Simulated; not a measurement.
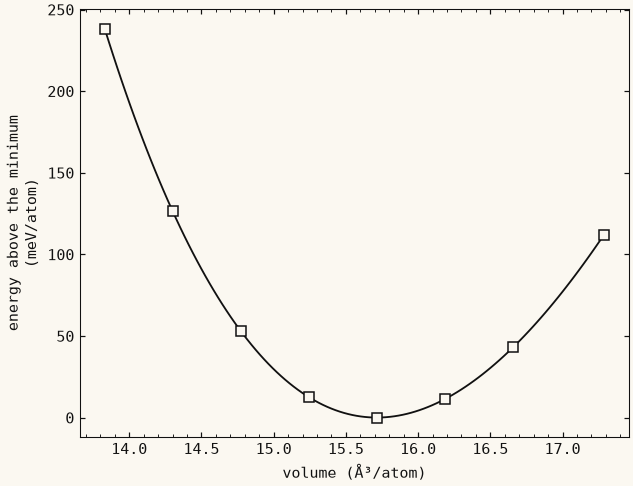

Plotted: energy above the minimum against volume for TaRu, space group P4/mmm (No. 123).

The given structure:
```
CELL_PARAMETERS angstrom
3.04340 0.00000 0.00000
0.00000 3.04340 0.00000
0.00000 0.00000 3.39360
ATOMIC_POSITIONS crystal
Ta 0.50000 0.50000 0.50000
Ru 0.00000 0.00000 0.00000
```

Calculation: third-order Birch-Murnaghan fit to density functional energies at scaled volumes of the given relaxed cell, shape and atoms relaxed at each volume (as far as symmetry leaves them free); energies count from the fitted minimum; plane waves with PAW datasets, Γ-centred k mesh. Level: r2SCAN, no spin polarisation.

wave cutoff 500 eV; k mesh 14×14×12; occupations Gaussian; smearing width 0.1 eV.

From this curve and the settings, what does the calculation give for the pressure at the same points?

The pressure falls from 45.24 GPa at volume 13.830 Å³/atom to −20.93 GPa at 17.288 Å³/atom, and changes sign near 15.72 Å³/atom.

| volume (Å³/atom) | pressure (GPa) |
| --- | --- |
| 13.830 | 45.24 |
| 14.302 | 31.13 |
| 14.773 | 19.08 |
| 15.245 | 8.78 |
| 15.716 | 0.00 |
| 16.188 | −7.48 |
| 16.659 | −13.86 |
| 17.288 | −20.93 |

Wall time of the runs with 2 atoms in the input, where recorded: r2SCAN fixed-volume relaxation (7 runs), 36 to 82 s each on one thread of Arm Neoverse V2; r2SCAN cell relaxation, 2.9 min on one thread of Arm Neoverse N1. Each time covers all that its run computed. The hosts were shared, and the program was a development build.
